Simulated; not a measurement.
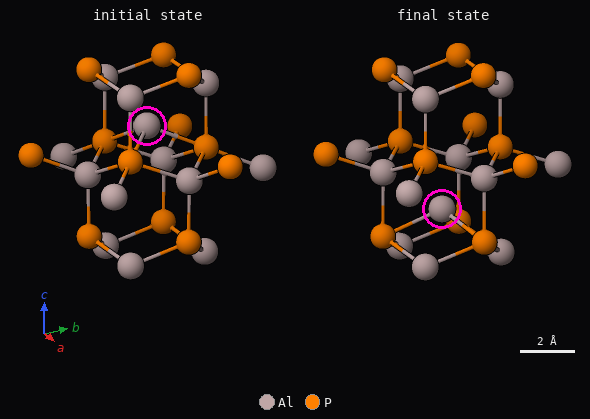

The two relaxed end points of a path for a defect cell of composition Al17P16 (33 atoms in the cell). Style: ball-and-stick. Shown: the atoms within 4.6 Å of the middle of the path, slightly off an axis. The moving atom is ringed, with any periodic copies. Bonds to atoms that aren't drawn are left out.

All numbers below come from DFT PBEsol, scalar-relativistic, plane waves, PAW.

Run with plane-wave cutoff 420 eV; k-point mesh 2 × 2 × 2; Gaussian smearing 0.02 eV; 5 movable images; climbing image.

Q: Predict the minimum-energy path and its barrier.

A: The barrier is about 1.60 eV in both directions, with image 3 at the top; the ends have the same energy. An Al atom travels furthest, 3.17 Å from end to end, along −c, on a straight line. At the highest image its nearest neighbour (P) is 2.36 Å away, against 2.46 Å at the start, and the surrounding atoms stand up to 0.18 Å off the mean of their end positions. The band is converged.

Energies of the converged images:

```
image  path (Å)  E (eV)
    0      0.00   0.000
    1      0.48   0.263
    2      0.96   1.079
    3      1.44   1.602
    4      2.11   1.151
    5      2.78   0.374
    6      3.45   0.000
```

The geometry at the top of the path:

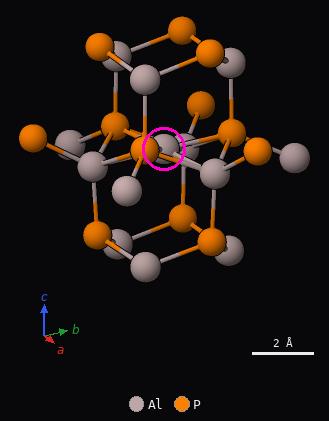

Limits of the set-up: the k-point mesh may be coarse for a cell with partly filled bands; the periodic images lie only 7.7 Å apart, so the values are limited by the cell's size.

Cost: 5.2 min on 4 threads of Intel(R) Xeon(R) Platinum 8375C CPU @ 2.90GHz (Ice Lake) (shared host), peak memory 3 GiB.
